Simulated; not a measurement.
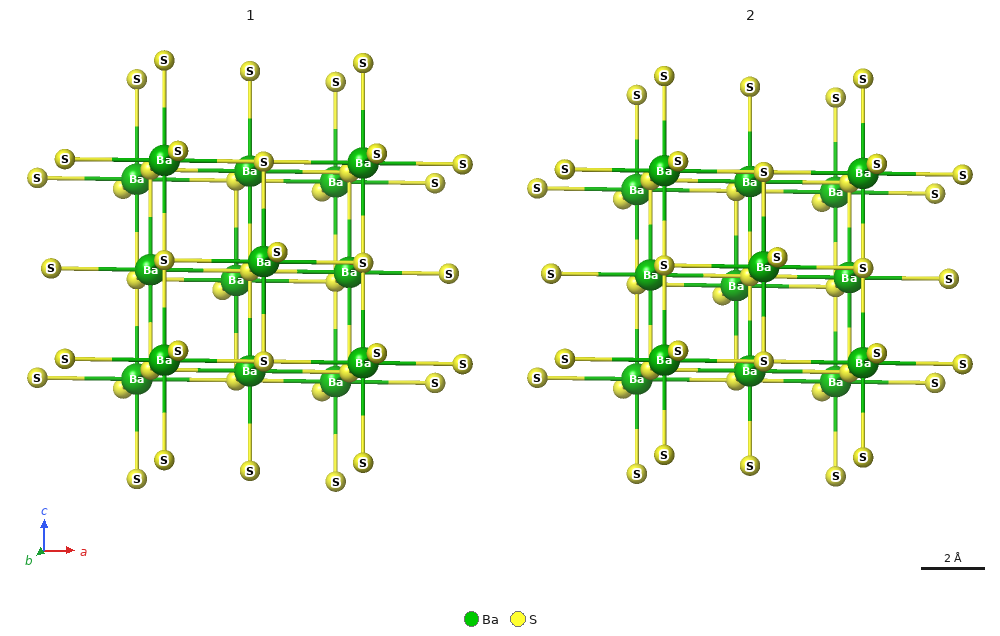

Two geometries of solid BaS (built on the measured structure type) at its r2SCAN-relaxed geometry: one is the relaxed structure, the other was perturbed away from it. Style: ball-and-stick. Shown: the conventional cell (4 times the calculation's cell), from a free direction. Lengths and directions refer to the drawn axes.

Method: DFT, r2SCAN, plane waves, PAW. Settings: plane-wave cutoff 500 eV; k-point mesh 8 × 8 × 8; occupations fixed; no spin polarisation.

Which is the distorted one, and what does the distortion cost?

Answer. Structure 2 is the perturbed one. The cell is strained by −5.2 % along c and none across it (volume −5.2 %). The atoms were relaxed with r2SCAN under that strain, and this is a single point on that geometry. Energy change: +35.1 meV per atom. The pressure goes from 0.0 to 3.1 GPa. The principal stresses (compression positive) are 7.3 GPa along c and 1.0 GPa across it. All forces vanish by symmetry. Some distances before and after: Ba–S 3.212 → 3.045 to 3.212 Å. The space group (tolerance 0.01 Å) goes from Fm-3m (No. 225) to I4/mmm (No. 139).

Time and hardware: of two timed runs behind this (r2SCAN single point; inputs of 2 atoms), the shorter took 1.8 s of wall time and the longer 2.6 s, on 4 threads of Intel Xeon Platinum 8259CL (Skylake/Cascade Lake). The hosts were shared, so the times are rough. The program was a development build.
